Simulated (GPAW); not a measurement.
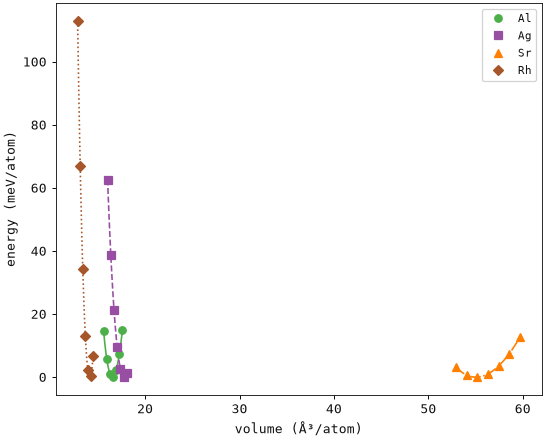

The figure shows the energy against volume, with one curve for each element, for Ag, Al, Rh and Sr (all in space group Fm-3m (No. 225)).

Computed with GPAW 26.7.0: PAW DFT in plane waves, on a grid or in atomic orbitals, no spin polarisation; energies at scaled volumes of the given cell, shape and fractions fixed, counted from the fit's minimum, third-order Birch-Murnaghan fit. Level: PBE.

```json
{"setting": "occupations", "value": "Fermi–Dirac"}
{"setting": "smearing width", "value": "0.05 eV"}
{"setting": "potentials", "value": "GPAW PAW data sets (gpaw data 1.2.1)"}
{"setting": "wave cutoff", "value": "600 eV"}
```

Settings that differ: Al: k mesh 11×11×11; Ag: k mesh 11×11×11; Sr: k mesh 8×8×8; Rh: k mesh 12×12×12.

Question: Order the curves by fitted equilibrium volume, smallest first.

Answer: Rh 14.138, Al 16.540, Ag 17.786, Sr 55.053 Å³/atom.

Question: Order the curves by fitted bulk modulus, smallest first.

Answer: Sr 11.7, Al 79.3, Ag 89.9, Rh 253.7 GPa.

Time and hardware: 4 timed runs behind this (PBE equation of state) needed 26 to 72 s of wall time each, on one thread of various Arm Neoverse and Intel Xeon processors. The hosts were shared with other jobs.
